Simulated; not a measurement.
# Sr₂HN: an internal coordinate against the cell, part 3 of 4

How does the energy of Sr₂HN (R-3m, No. 166; 4 atoms in the cell) change over two coordinates at once? A grid of runs gives the map.

DFT PBE, scalar-relativistic, plane waves, PAW.

## Step 4: Reference cell

Contents of input.yaml:

```yaml
crystal:
  lattice:
    - [1.9093961547, 1.1023903839, 6.3468174608]
    - [-1.9093961547, 1.1023903839, 6.3468174608]
    - [0.0, -2.2047807678, 6.3468174608]
  atoms:
    - { symbol: Sr, position: [0.7615542329, 0.7615542329, 0.7615542329] }
    - { symbol: Sr, position: [0.2384457671, 0.2384457671, 0.2384457671] }
    - { symbol: H, position: [0.0, 0.0, 0.0] }
    - { symbol: "N", position: [0.5, 0.5, 0.5] }
basis:
  ecutwfc: 520.0
kpoints:
  mp_grid: { grid: [9, 9, 9] }
hamiltonian:
  xc: pbe
scf:
  occupations: { method: gaussian, width: 0.05 }
output:
  forces: true
  stress: true
  eigenvalues: true
  write_density: true
  write_potential: true
  elf: true
  volumetric_format: npy
```

Launch:

```
$ dft run input.yaml --threads 1 --pin off --max-ram 2048MiB --backend cpu --events-out ev --progress --plain --runs-dir out
```

Output:

```text
Warning: RAYON_NUM_THREADS=1 ignored (pool sized by the plan → 1); use --threads N
basis.fft_grid_basis auto: the FFT boxes are laid along the combinations [[1, -1, 0], [0, 1, 0], [0, -1, 1]] of the cell's own vectors, 3.819, 6.719 and 3.819 Å long. The dense box has 30×50×30 points. Along the cell's own vectors, as sized, it would have 50×50×50, 2.78 times as many. Of the 12 symmetry operations that the crystal satisfies within crystal.symmetry.tolerance (time reversal apart; of a slab, those that keep its plane) the dense box along the cell's own vectors carries 12, and the one as laid loses 8 of those. basis.fft_grid_basis: typed keeps the cell's own vectors: state it where this run's energies or levels are differenced outside the engine with another run's, or held beside a run that keeps those vectors. Those combinations have planes normal to reciprocal vector 3, as the cell's own vectors have. Each planar average written beside output.write_density, output.write_potential has a row for each plane of the box: 30. The volumetric files lie along those combinations, not along the cell's own vectors: a cube or XSF file states them, and fields.json those of NumPy files.
Engine: dft, x86_64-unknown-linux-gnu
Pseudopotentials: kind: paw
Pseudopotential: Sr, paw, valence charge 10, recommended cutoff 420 eV (normal), Sr.paw
Pseudopotential: H, paw, valence charge 1, recommended cutoff 420 eV (normal), H.paw
Pseudopotential: N, paw, valence charge 5, recommended cutoff 420 eV (normal), N.paw
Functional definition: PBE
  parameter kappa = 0.804
  parameter beta = 0.06672455060314922
  exchange = pbe_x(kappa = kappa, mu = beta*pi^2/3)
  correlation = pbe_c(beta = beta)
Crystal: 4 atoms, lattice volume = 80.156 Å³
Basis set: ecut = 520 eV, 2135 PW (Γ), FFT grids on a1−a2, a2, −a2+a3, exchange–correlation on 60×100×60 points (8 copies of the dense FFT grid, shifted against one another)
Bands: 17, of which v1, the nominal top of the filled ones, is band 13 counted from 1 (12 counted from 0)
Symmetry: 12 space group operations
Space group: R-3m (ITA 166), of the structure as read, at distance tolerance 4.3e-5 Å
k-points: 85 of 729
Non-local potential: Sr, projectors of the file, l = 0: 3, l = 1: 2, l = 2: 2
Non-local potential: H, projectors of the file, l = 0: 2, l = 1: 1
Non-local potential: N, projectors of the file, l = 0: 2, l = 1: 2, l = 2: 1
PAW form: soft (Blöchl's): semilocal exchange-correlation on the pseudo side does not see the compensation charge
PAW one-centre angular grid: Sr, 110 points (default); XC on 64 Gauss nodes
PAW one-centre angular grid: H, 110 points (default); XC on 64 Gauss nodes
PAW one-centre angular grid: N, 110 points (default); XC on 64 Gauss nodes
Initial density: superposition of atomic densities (neutral atoms: chi_scale 0, normalization atom), corrected by the library's trained network
Initial wavefunctions: pseudopotential atomic-orbital guess
Functional: x = pbe(κ = 0.804, μ = 0.2195149727645171), c = pbe(β = 0.06672455060314922)
SCF iter   1: F=—  HF=-7490.762492 eV  |F-HF|=—  |Δ(HF+E_count)|=         —  Δρ=1.00e-3  dr2=1.91e-3  ethr=1.77e-3  ⟨swp⟩=9.7  Hψ=10047  notcnv=0
preconditioner: auto → none  [insulator: Δε(μ)=1.935 eV  Ē_g=13.727 eV  σ=0.050 eV  W_gap=1.00  n_scr=16 (ndim 8)  ℏωp=19.5 eV  f_vac=0.000  D(μ)=0.00/eV (n_scr^D=0)  ε∞_Penn≈3.0]
SCF iter   2: F=—  HF=-7490.764496 eV  |F-HF|=—  |Δ(HF+E_count)|=   2.00e-3  Δρ=7.62e-4  dr2=5.01e-4  ethr=7.35e-6  ⟨swp⟩=3.4  Hψ=3874  notcnv=0
SCF iter   3: F=—  HF=-7490.764584 eV  |F-HF|=—  |Δ(HF+E_count)|=   8.79e-5  Δρ=3.45e-4  dr2=6.62e-5  ethr=1.93e-6  ⟨swp⟩=2.5  Hψ=2512  notcnv=0
SCF iter   4: F=—  HF=-7490.764748 eV  |F-HF|=—  |Δ(HF+E_count)|=   1.65e-4  Δρ=9.29e-5  dr2=8.89e-6  ethr=2.55e-7  ⟨swp⟩=2.0  Hψ=2380  notcnv=0
SCF iter   5: F=—  HF=-7490.764746 eV  |F-HF|=—  |Δ(HF+E_count)|=   2.60e-6  Δρ=3.03e-5  dr2=8.86e-7  ethr=3.42e-8  ⟨swp⟩=2.5  Hψ=2607  notcnv=0
SCF iter   6: F=-7490.764746 eV  HF=-7490.764746 eV  |F-HF|=2.73e-8  |Δ(HF+E_count)|=   1.37e-7  Δρ=7.05e-6  dr2=4.43e-8  ethr=3.85e-10  ⟨swp⟩=9.6  Hψ=12489  notcnv=0
SCF 1 converged in 6 iterations: F = -7490.764746 eV  dr2 = 4.43e-8
SCF converged after 6 iterations
Free energy (F): -7490.764746 eV
Harris-Foulkes:  -7490.764746 eV  (|F-HF|=2.73e-8)
Internal energy: -7490.764746 eV  (E = F + TS)
E sigma→0 (E₀):  -7490.764746 eV
Fermi energy:    7.780738 eV
--- Per-component energies (eV) ---
  E_band       = -176.470821
  E_kinetic    = 633.759025
  E_local      = -1643.690980  (includes V_loc(G=0)·N_el)
  E_nonlocal   = 450.945844
  E_hartree    = 448.093823
  E_xc         = -417.054201
  E_vxc        = -413.832701  (∫ρ·V_xc dr)
  E_paw        = -5516.200530  (= ΣΔE_a)
  E_vpaw       = -99.840758  (= ΣTr[D̂ρ^β])
  E_aug_tail   = -0.000281  (compensation charges beyond the density's cutoff)
  E_ewald      = -1446.617445
  E_smearing   = -0.000000  (= −TS)
  E_closure    = 0.000000  (closes the sum)
  Σ components = -7490.764746   (vs F -7490.764746, Δ=0.00e0)
--- Forces (eV/Å), atoms counted from 1 ---
  atom   1  Sr     0.00000000     0.00000000    -0.00067000
  atom   2  Sr    -0.00000000    -0.00000000     0.00067000
  atom   3  H     -0.00000000     0.00000000     0.00000000
  atom   4  N      0.00000000     0.00000000    -0.00000000
  max |Σ_I F_I| component: 1.16e-18 eV/Å
--- Stress (GPa, compression-positive) ---
        0.001320       0.000000       0.000000
        0.000000       0.001320      -0.000000
        0.000000       0.000000       0.002115
  P = ⅓ Tr σ = 0.0016 GPa (0.016 kbar)
--- Band table (eV; the first three rows and the last of 85) ---
  k-point 0: bands = ["-26.9637", "-26.8668", "-9.6280", "-8.8006", "-8.8006", "-8.7491", "-8.7083", "-8.7083", "-3.6481", "3.3145", "5.3330", "6.6370", "6.6370", "11.1844", "11.3787", "11.5384", "11.5384"]
  k-point 1: bands = ["-26.9555", "-26.8641", "-9.5992", "-8.8843", "-8.8214", "-8.7820", "-8.7411", "-8.7157", "-3.6011", "3.3466", "5.5171", "6.6435", "6.6716", "10.6552", "11.1811", "11.6347", "11.6502"]
  k-point 2: bands = ["-26.9340", "-26.8582", "-9.5340", "-9.0664", "-8.9293", "-8.8706", "-8.7643", "-8.7373", "-3.5118", "3.5273", "5.8978", "6.5690", "6.7443", "10.0398", "10.2150", "11.4880", "11.8846"]
  k-point 84: bands = ["-26.9465", "-26.8734", "-9.4871", "-8.9670", "-8.8187", "-8.8168", "-8.7609", "-8.7206", "-3.5566", "3.2257", "6.2103", "6.4797", "6.6930", "9.3824", "10.5011", "11.6864", "11.9431"]
```

Run time: 11 s. Hardware: 1 thread of Intel Xeon Platinum 8259CL at 2.50GHz (Skylake/Cascade Lake), shared host; peak memory 0.46 GiB.

The maps below are laid out on this run's own conventional cell (a, b, c = 3.819, 3.819, 19.040 Å).

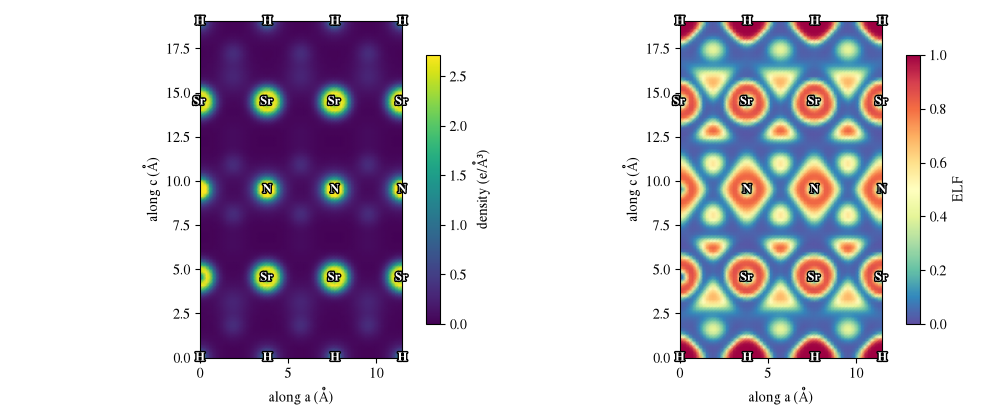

Density (left) and ELF (right) in a lattice plane of the grid's cell (edges 3.82 and 19.04 Å, at 0.000 of the third edge), which holds Sr and H and N. Only atoms in the plane are labelled; the density scale stops at 2.71 e/Å³. Both are smooth fields of the valence electrons: close to the nuclei they are not physical.

Maxima of ELF outside the ion cores: 1.00 at H; 0.84 in the shell around N, 0.7 Å from N.

## Step 5: Plan of the scan

Atoms count from 1 in the order of the input.

The energy is mapped over a free internal coordinate and the cell.

First coordinate, shift of Sr1 along [0 0 1], its symmetry partners moved as symmetry demands (measured in the relaxed cell): 7 values from −0.311 Å. Second coordinate, c/a of the conventional cell at fixed volume: 7 values from 4.338 to 5.634.

Nothing else is relaxed (all other coordinates fixed). Energies count from the relaxed crystal. Points are written as (first, second).

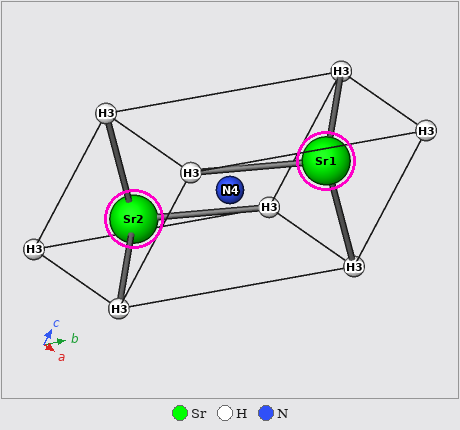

The geometry at (−0.311 Å, 5.202). Rings mark the moved atoms.

Below, 8 of the grid's runs; all are launched alike.

## Step 6: The run at (−0.311 Å, 5.202)

Contents of input.yaml:

```yaml
crystal:
  lattice:
    - [1.8825925487, 1.0869153148, 6.528830959]
    - [-1.8825925487, 1.0869153148, 6.528830959]
    - [0.0, -2.1738306296, 6.528830959]
  atoms:
    - { symbol: Sr, position: [0.7452205874, 0.7452205874, 0.7452205874] }
    - { symbol: Sr, position: [0.2547794126, 0.2547794126, 0.2547794126] }
    - { symbol: H, position: [0.0, 0.0, 0.0] }
    - { symbol: "N", position: [0.5, 0.5, 0.5] }
basis:
  ecutwfc: 520.0
kpoints:
  mp_grid: { grid: [9, 9, 9] }
hamiltonian:
  xc: pbe
scf:
  occupations: { method: gaussian, width: 0.05 }
output:
  forces: true
  stress: true
  eigenvalues: true
```

Launch:

```
$ dft run input.yaml --threads 1 --pin off --max-ram 2048MiB --backend cpu --events-out ev --progress --plain --runs-dir out
```

Output, shortened:

```text
Warning: RAYON_NUM_THREADS=1 ignored (pool sized by the plan → 1); use --threads N
[...]
[... 5 set-up lines as earlier in the session ...]
[...]
Crystal: 4 atoms, lattice volume = 80.156 Å³
[...]
  atom   4  N     -0.00000000     0.00000000     0.00000000
[...]
--- Stress (GPa, compression-positive) ---
        1.337306       0.000000      -0.000000
        0.000000       1.337306       0.000000
       -0.000000       0.000000     -15.156085
  P = ⅓ Tr σ = -4.1605 GPa (-41.605 kbar)
--- Band table (eV; the first three rows and the last of 85) ---
  k-point 0: bands = ["-27.3895", "-27.3316", "-9.7978", "-9.1999", "-9.1999", "-9.1436", "-9.1419", "-9.1419", "-3.2849", "2.5064", "5.6496", "7.8352", "7.8352", "10.1368", "10.7893", "11.4106", "11.4106"]
[...]
```

Wall time 9.2 s (1 thread of Intel Xeon Platinum 8259CL at 2.50GHz (Skylake/Cascade Lake), shared host); peak memory 0.48 GiB.

Energy on the map's scale: 320 meV/atom.

## Step 7: Grid point (−0.104 Å, 4.338)

Contents of input.yaml:

```yaml
crystal:
  lattice:
    - [2.0001225669, 1.1547713024, 5.7840877804]
    - [-2.0001225669, 1.1547713024, 5.7840877804]
    - [0.0, -2.3095426048, 5.7840877804]
  atoms:
    - { symbol: Sr, position: [0.7561079337, 0.7561079337, 0.7561079337] }
    - { symbol: Sr, position: [0.2438920663, 0.2438920663, 0.2438920663] }
    - { symbol: H, position: [0.0, 0.0, 0.0] }
    - { symbol: "N", position: [0.5, 0.5, 0.5] }
basis:
  ecutwfc: 520.0
kpoints:
  mp_grid: { grid: [9, 9, 9] }
hamiltonian:
  xc: pbe
scf:
  occupations: { method: gaussian, width: 0.05 }
output:
  forces: true
  stress: true
  eigenvalues: true
```

Launch:

```
$ dft run input.yaml --threads 1 --pin off --max-ram 2048MiB --backend cpu --events-out ev --progress --plain --runs-dir out
```

Output, shortened:

```text
[...]
SCF converged after 6 iterations
Free energy (F): -7490.574777 eV
[...]
E sigma→0 (E₀):  -7490.574777 eV
Fermi energy:    7.805615 eV
[...]
--- Forces (eV/Å), atoms counted from 1 ---
  atom   1  Sr     0.00000000     0.00000000     0.49085777
  atom   2  Sr     0.00000000    -0.00000000    -0.49085777
  atom   3  H      0.00000000    -0.00000000     0.00000000
  atom   4  N     -0.00000000     0.00000000     0.00000000
[...]
--- Stress (GPa, compression-positive) ---
       -4.258283       0.000000       0.000000
        0.000000      -4.258283      -0.000000
        0.000000      -0.000000       1.198587
  P = ⅓ Tr σ = -2.4393 GPa (-24.393 kbar)
--- Band table (eV; the first three rows and the last of 85) ---
  k-point 0: bands = ["-27.1586", "-27.0516", "-9.7917", "-9.0478", "-9.0478", "-8.9372", "-8.9145", "-8.9145", "-3.6821", "3.3806", "5.5421", "6.6030", "6.6030", "10.9460", "10.9460", "11.1682", "11.4919"]
[...]
```

Wall time 7.8 s (1 thread of Intel Xeon Platinum 8259CL at 2.50GHz (Skylake/Cascade Lake), shared host); peak memory 0.48 GiB.

That is 47 meV/atom from the zero.

## Step 8: The run at (−0.311 Å, 4.986)

Contents of input.yaml:

```yaml
crystal:
  lattice:
    - [1.9093961547, 1.1023903839, 6.3468174608]
    - [-1.9093961547, 1.1023903839, 6.3468174608]
    - [0.0, -2.2047807678, 6.3468174608]
  atoms:
    - { symbol: Sr, position: [0.7452205874, 0.7452205874, 0.7452205874] }
    - { symbol: Sr, position: [0.2547794126, 0.2547794126, 0.2547794126] }
    - { symbol: H, position: [0.0, 0.0, 0.0] }
    - { symbol: "N", position: [0.5, 0.5, 0.5] }
basis:
  ecutwfc: 520.0
kpoints:
  mp_grid: { grid: [9, 9, 9] }
hamiltonian:
  xc: pbe
scf:
  occupations: { method: gaussian, width: 0.05 }
output:
  forces: true
  stress: true
  eigenvalues: true
```

Launch:

```
$ dft run input.yaml --threads 1 --pin off --max-ram 2048MiB --backend cpu --events-out ev --progress --plain --runs-dir out
```

Output, shortened:

```text
Warning: RAYON_NUM_THREADS=1 ignored (pool sized by the plan → 1); use --threads N
[...]
[... 5 set-up lines as earlier in the session ...]
[...]
Crystal: 4 atoms, lattice volume = 80.156 Å³
[...]
  atom   4  N      0.00000000     0.00000000     0.00000000
[...]
--- Stress (GPa, compression-positive) ---
       -0.074798       0.000000       0.000000
        0.000000      -0.074798       0.000000
        0.000000       0.000000     -12.961078
  P = ⅓ Tr σ = -4.3702 GPa (-43.702 kbar)
--- Band table (eV; the first three rows and the last of 85) ---
  k-point 0: bands = ["-27.3762", "-27.3081", "-9.8247", "-9.2077", "-9.2077", "-9.1346", "-9.1346", "-9.1254", "-3.3215", "2.6127", "5.6678", "7.6678", "7.6678", "10.2987", "11.2363", "11.2938", "11.2938"]
[...]
```

Run time: 7.9 s. Hardware: 1 thread of Intel Xeon Platinum 8259CL at 2.50GHz (Skylake/Cascade Lake), shared host; peak memory 0.47 GiB.

That is 268 meV/atom from the zero.

## Step 9: Grid point (0.000 Å, 4.770)

Contents of input.yaml:

```yaml
crystal:
  lattice:
    - [1.9378047969, 1.1187921211, 6.1620900671]
    - [-1.9378047969, 1.1187921211, 6.1620900671]
    - [0.0, -2.2375842422, 6.1620900671]
  atoms:
    - { symbol: Sr, position: [0.7615542329, 0.7615542329, 0.7615542329] }
    - { symbol: Sr, position: [0.2384457671, 0.2384457671, 0.2384457671] }
    - { symbol: H, position: [0.0, 0.0, 0.0] }
    - { symbol: "N", position: [0.5, 0.5, 0.5] }
basis:
  ecutwfc: 520.0
kpoints:
  mp_grid: { grid: [9, 9, 9] }
hamiltonian:
  xc: pbe
scf:
  occupations: { method: gaussian, width: 0.05 }
output:
  forces: true
  stress: true
  eigenvalues: true
```

Launch:

```
$ dft run input.yaml --threads 1 --pin off --max-ram 2048MiB --backend cpu --events-out ev --progress --plain --runs-dir out
```

Output, shortened:

```text
Warning: RAYON_NUM_THREADS=1 ignored (pool sized by the plan → 1); use --threads N
[...]
[... 5 set-up lines as earlier in the session ...]
[...]
Crystal: 4 atoms, lattice volume = 80.156 Å³
[...]
  atom   4  N      0.00000000     0.00000000    -0.00000000
[...]
--- Stress (GPa, compression-positive) ---
       -1.073644       0.000000       0.000000
        0.000000      -1.073644      -0.000000
        0.000000      -0.000000       1.867062
  P = ⅓ Tr σ = -0.0934 GPa (-0.934 kbar)
--- Band table (eV; the first three rows and the last of 85) ---
  k-point 0: bands = ["-26.9993", "-26.8885", "-9.6815", "-8.8574", "-8.8574", "-8.7773", "-8.7420", "-8.7420", "-3.6951", "3.3820", "5.3638", "6.5168", "6.5168", "11.2544", "11.3472", "11.3472", "11.6990"]
[...]
```

Wall time 7.6 s (1 thread of Intel Xeon Platinum 8259CL at 2.50GHz (Skylake/Cascade Lake), shared host); peak memory 0.46 GiB.

That is 6 meV/atom from the zero.

## Step 10: Point (0.104 Å, 4.986)

Contents of input.yaml:

```yaml
crystal:
  lattice:
    - [1.9093961547, 1.1023903839, 6.3468174608]
    - [-1.9093961547, 1.1023903839, 6.3468174608]
    - [0.0, -2.2047807678, 6.3468174608]
  atoms:
    - { symbol: Sr, position: [0.7670005321, 0.7670005321, 0.7670005321] }
    - { symbol: Sr, position: [0.2329994679, 0.2329994679, 0.2329994679] }
    - { symbol: H, position: [0.0, 0.0, 0.0] }
    - { symbol: "N", position: [0.5, 0.5, 0.5] }
basis:
  ecutwfc: 520.0
kpoints:
  mp_grid: { grid: [9, 9, 9] }
hamiltonian:
  xc: pbe
scf:
  occupations: { method: gaussian, width: 0.05 }
output:
  forces: true
  stress: true
  eigenvalues: true
```

Launch:

```
$ dft run input.yaml --threads 1 --pin off --max-ram 2048MiB --backend cpu --events-out ev --progress --plain --runs-dir out
```

Output, shortened:

```text
Warning: RAYON_NUM_THREADS=1 ignored (pool sized by the plan → 1); use --threads N
[...]
[... 5 set-up lines as earlier in the session ...]
[...]
Crystal: 4 atoms, lattice volume = 80.156 Å³
[...]
  atom   4  N      0.00000000    -0.00000000     0.00000000
[...]
--- Stress (GPa, compression-positive) ---
        2.079010       0.000000       0.000000
        0.000000       2.079010      -0.000000
        0.000000      -0.000000       4.297873
  P = ⅓ Tr σ = 2.8186 GPa (28.186 kbar)
--- Band table (eV; the first three rows and the last of 85) ---
  k-point 0: bands = ["-26.9800", "-26.8260", "-9.7609", "-8.8270", "-8.8270", "-8.7065", "-8.6776", "-8.6776", "-3.8218", "3.5572", "5.1265", "6.1821", "6.1821", "11.3196", "11.3518", "11.3518", "11.4542"]
[...]
```

Run time: 7.6 s. Hardware: 1 thread of Intel Xeon Platinum 8259CL at 2.50GHz (Skylake/Cascade Lake), shared host; peak memory 0.48 GiB.

That is 34 meV/atom from the zero.

## Step 11: The run at (−0.311 Å, 4.554)

Contents of input.yaml:

```yaml
crystal:
  lattice:
    - [1.9679706698, 1.1362083959, 5.9746277553]
    - [-1.9679706698, 1.1362083959, 5.9746277553]
    - [0.0, -2.2724167919, 5.9746277553]
  atoms:
    - { symbol: Sr, position: [0.7452205874, 0.7452205874, 0.7452205874] }
    - { symbol: Sr, position: [0.2547794126, 0.2547794126, 0.2547794126] }
    - { symbol: H, position: [0.0, 0.0, 0.0] }
    - { symbol: "N", position: [0.5, 0.5, 0.5] }
basis:
  ecutwfc: 520.0
kpoints:
  mp_grid: { grid: [9, 9, 9] }
hamiltonian:
  xc: pbe
scf:
  occupations: { method: gaussian, width: 0.05 }
output:
  forces: true
  stress: true
  eigenvalues: true
```

Launch:

```
$ dft run input.yaml --threads 1 --pin off --max-ram 2048MiB --backend cpu --events-out ev --progress --plain --runs-dir out
```

Output, shortened:

```text
[...]
SCF converged after 6 iterations
Free energy (F): -7489.962244 eV
[...]
E sigma→0 (E₀):  -7489.962244 eV
Fermi energy:    7.828870 eV
[...]
--- Forces (eV/Å), atoms counted from 1 ---
  atom   1  Sr    -0.00000000    -0.00000000     2.70410207
  atom   2  Sr     0.00000000     0.00000000    -2.70410207
  atom   3  H     -0.00000000     0.00000000    -0.00000000
  atom   4  N      0.00000000     0.00000000     0.00000000
[...]
--- Stress (GPa, compression-positive) ---
       -2.903152       0.000000       0.000000
        0.000000      -2.903152       0.000000
        0.000000       0.000000      -8.087429
  P = ⅓ Tr σ = -4.6312 GPa (-46.312 kbar)
--- Band table (eV; the first three rows and the last of 85) ---
  k-point 0: bands = ["-27.3875", "-27.2950", "-9.9031", "-9.2590", "-9.2590", "-9.1452", "-9.1452", "-9.1226", "-3.4633", "2.8900", "5.6713", "7.2807", "7.2807", "10.5870", "10.9633", "10.9633", "11.2765"]
[...]
```

Run time: 7.5 s. Hardware: 1 thread of Intel Xeon Platinum 8259CL at 2.50GHz (Skylake/Cascade Lake), shared host; peak memory 0.47 GiB.

Energy on the map's scale: 201 meV/atom.

## Step 12: Point (−0.207 Å, 5.202)

Contents of input.yaml:

```yaml
crystal:
  lattice:
    - [1.8825925487, 1.0869153148, 6.528830959]
    - [-1.8825925487, 1.0869153148, 6.528830959]
    - [0.0, -2.1738306296, 6.528830959]
  atoms:
    - { symbol: Sr, position: [0.7506668865, 0.7506668865, 0.7506668865] }
    - { symbol: Sr, position: [0.2493331135, 0.2493331135, 0.2493331135] }
    - { symbol: H, position: [0.0, 0.0, 0.0] }
    - { symbol: "N", position: [0.5, 0.5, 0.5] }
basis:
  ecutwfc: 520.0
kpoints:
  mp_grid: { grid: [9, 9, 9] }
hamiltonian:
  xc: pbe
scf:
  occupations: { method: gaussian, width: 0.05 }
output:
  forces: true
  stress: true
  eigenvalues: true
```

Launch:

```
$ dft run input.yaml --threads 1 --pin off --max-ram 2048MiB --backend cpu --events-out ev --progress --plain --runs-dir out
```

Output, shortened:

```text
[...]
SCF converged after 7 iterations
Free energy (F): -7490.122312 eV
[...]
E sigma→0 (E₀):  -7490.122312 eV
Fermi energy:    7.876192 eV
[...]
--- Forces (eV/Å), atoms counted from 1 ---
  atom   1  Sr     0.00000000    -0.00000000     2.55325590
  atom   2  Sr    -0.00000000     0.00000000    -2.55325590
  atom   3  H      0.00000000     0.00000000    -0.00000000
  atom   4  N     -0.00000000     0.00000000     0.00000000
[...]
--- Stress (GPa, compression-positive) ---
        0.447358       0.000000      -0.000000
        0.000000       0.447358       0.000000
       -0.000000       0.000000     -11.880754
  P = ⅓ Tr σ = -3.6620 GPa (-36.620 kbar)
--- Band table (eV; the first three rows and the last of 85) ---
  k-point 0: bands = ["-27.1891", "-27.1398", "-9.6319", "-8.9985", "-8.9985", "-8.9856", "-8.9526", "-8.9526", "-3.3245", "2.7243", "5.6024", "7.5823", "7.5823", "10.5336", "10.7717", "11.6182", "11.6182"]
[...]
```

Run time: 8.3 s. Hardware: 1 thread of Intel Xeon Platinum 8259CL at 2.50GHz (Skylake/Cascade Lake), shared host; peak memory 0.48 GiB.

On the map this point reads 161 meV/atom.

(Continued in part 4 of 4.)
